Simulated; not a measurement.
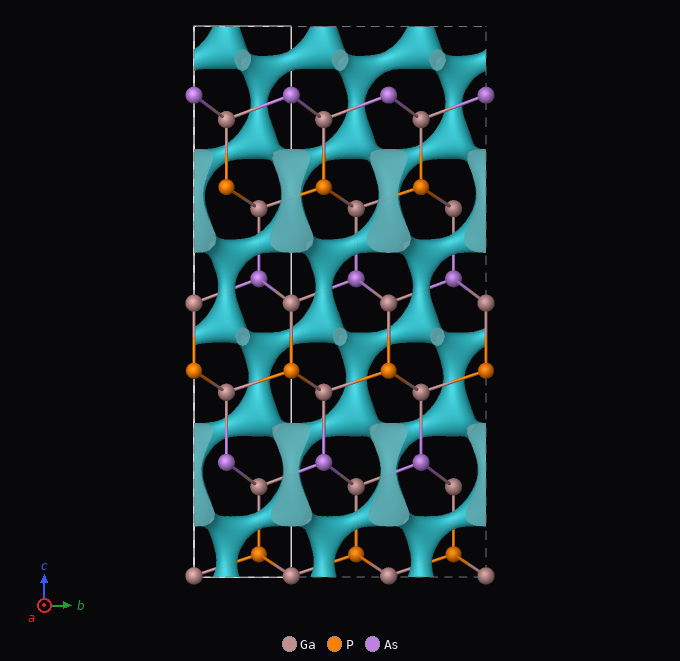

Crystal voids of Ga2AsP (R3m, No. 160): the teal surface encloses the regions where the procrystal electron density, the sum of the densities of spherically averaged neutral Hartree-Fock atoms, is below 0.01 e/bohr³ (3×3×1 cells, view along the a axis). No self-consistent density enters. Pale faces close the region where the drawn box cuts it. The usual level for crystal voids is 0.002 e/bohr³; this crystal has almost no region below it, so a higher level is used, which marks the interstitial space of lowest density.

Origin of the cell: the geometry relaxed with DFT, r2SCAN+rVV10, plane waves, PAW.

```
Ga P As
1.0
     3.91729    0.00000    0.00000
    -1.95864    3.39247    0.00000
     0.00000    0.00000   19.19640
Ga P As
6 3 3
Direct
  0.00000 0.00000 0.00239
  0.33333 0.66667 0.16420
  0.66667 0.33333 0.33573
  0.00000 0.00000 0.49754
  0.33333 0.66667 0.66906
  0.66667 0.33333 0.83087
  0.33333 0.66667 0.04158
  0.00000 0.00000 0.37491
  0.66667 0.33333 0.70824
  0.66667 0.33333 0.20850
  0.33333 0.66667 0.54183
  0.00000 0.00000 0.87516
```

What share of the cell is void by this measure?

Answer. The voids take about 13 % of the cell (33 Å³ of 255.1 Å³) and are bounded by about 120 Å² of surface per cell.

Are the voids connected in the whole crystal?

Answer. Where they connect, they form a three-dimensional network.

How low does the density fall, and where?

Answer. To about 0.0064 e/bohr³ near 0.00, 0.00, 0.62 (fractional), 2.4 Å from the nearest nucleus.

At what density do the voids first join through the crystal?

Answer. At about 0.0085 e/bohr³, as a two-dimensional network in layers parallel to (001).

The r2SCAN+rVV10 relaxation behind this (4 atoms in its input) took 57 s of wall time on 2 threads of AMD EPYC 7R13 (Zen 3), with a peak memory of 0.84 GiB. Launch command: `dft run input.yaml --threads 2 --pin off --max-ram 29491MiB --backend cpu --events-out ev --progress --plain --runs-dir out`. The host was shared with other jobs. The program was a development build.
